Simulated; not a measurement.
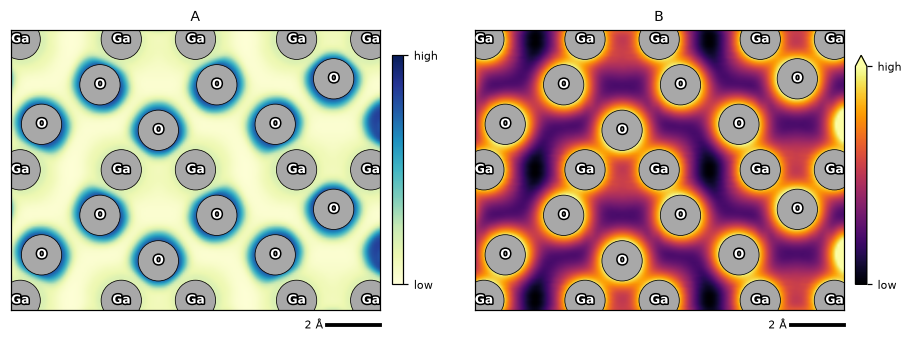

Ga$_{2}$O$_{3}$: 2 fields on the (11̄0) plane of the conventional cell, with unlabelled colour scales. Grey discs cover the atomic cores.

Space group R-3c.

The calculation used Kohn-Sham DFT of a periodic cell, PBEsol with D3(BJ), built-in PAW.

> The panels show electron localisation function and valence pseudo-density in some order. Assign them.

Panel A: electron localisation function. Panel B: valence pseudo-density. From the grid: Ga–O (1.92 Å): ρ is about 0.7 e/Å³ halfway; the ELF peaks at about 0.85 in the valence shell of O, 0.6 Å from its nucleus, and is about 0.35 at the midpoint. Ga–O (2.07 Å): ρ is about 0.51 e/Å³ halfway; the ELF peaks at about 0.85 in the valence shell of O, 0.6 Å from its nucleus, and is about 0.30 at the midpoint: no shared electron pair shows on this line.

The PBEsol+D3(BJ) cell relaxation behind this (10 atoms in its input) took 8.9 min of wall time on 4 threads of AMD EPYC 7571, with a peak memory of 0.94 GiB. The host was shared, so the time is rough. The program was a development build.
